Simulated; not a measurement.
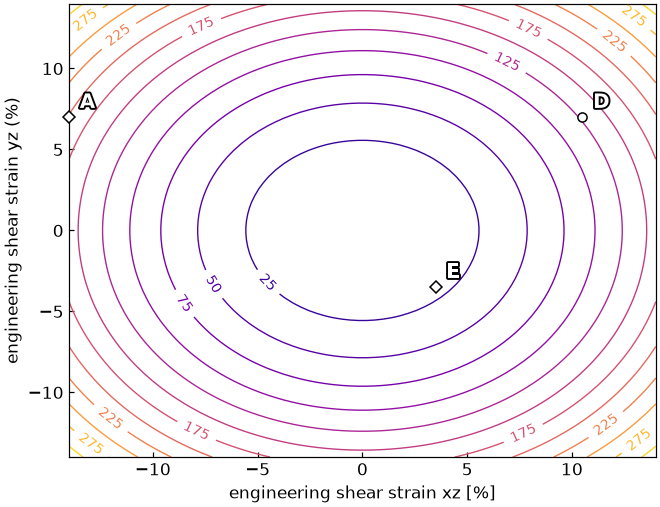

AlN (Fm-3m, No. 225; 2 atoms in the cell). The energy is mapped over two homogeneous strains (x, y and z along the cube axes). Coordinates scanned: (1) engineering shear strain xz; (2) engineering shear strain yz. Nothing is relaxed (symmetry fixes all fractional coordinates). Grid: 9 × 9 points; 15 points were computed and 66 follow by symmetry. Points are written as (first, second). All energies are given in meV/atom relative to the lowest grid point. Level of theory: DFT PBE, scalar-relativistic, plane waves, PAW. Settings: cutoff 520 eV, k-mesh 10×10×10, gaussian smearing 0.05 eV, no spin polarisation.

In the figure: contour lines labelled in meV/atom, lettered points. Between grid points the surface is interpolated.

Is A the lowest point of the computed grid?

Answer. No. A lies 198 meV/atom above the lowest grid point, which is at (0.0 %, 0.0 %).

Which space group has the cell at each letter?

Answer. A: P-1; D: P-1; E: C2/m.

PAW datasets: the set soft_1.

The run behind this (2 atoms in its input) took 1.8 min (wall time) on one thread of Arm Neoverse N1. Command: `dft run input.yaml --threads 1 --pin off --max-ram 2048MiB --backend cpu --events-out ev --progress --plain --runs-dir out`. The host was shared, so the time is rough. The program was a development build.
